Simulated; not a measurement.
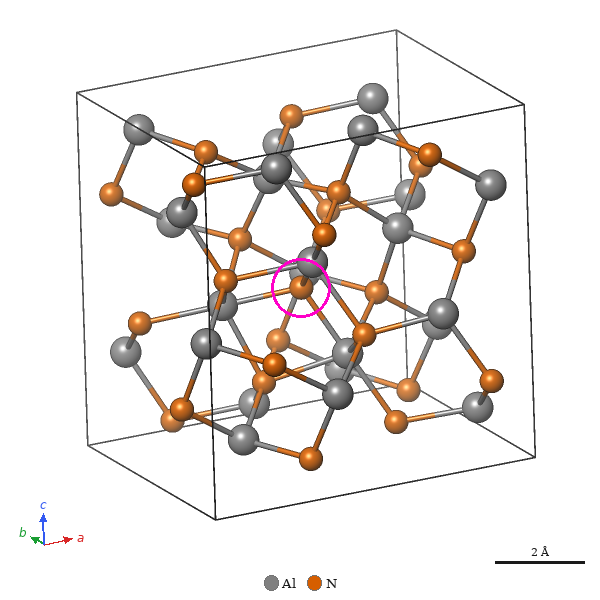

Structure drawing (ball-and-stick), viewed slightly off an axis. The supercell is outlined; an atom on or near a face, edge or corner is repeated at each equivalent position. The host is AlN, in a cell of 48 sites, and the cell carries a charge of -1. A ring marks the defect's site.

What kind of defect was put in?

An interstitial nitrogen atom. It is bonded to three Al in a trigonal pyramidal arrangement at about 1.8 Å.

The atoms were relaxed in the host's cell with the program, DFT PBE, scalar-relativistic, plane waves, PAW.

Timing: the PBE relaxation behind this (49 atoms in its input) took 19 s (wall time) on 4 threads of Arm Neoverse V2, with a peak memory of 0.56 GiB. The machine was shared, so the time is rough. The program was a development build.
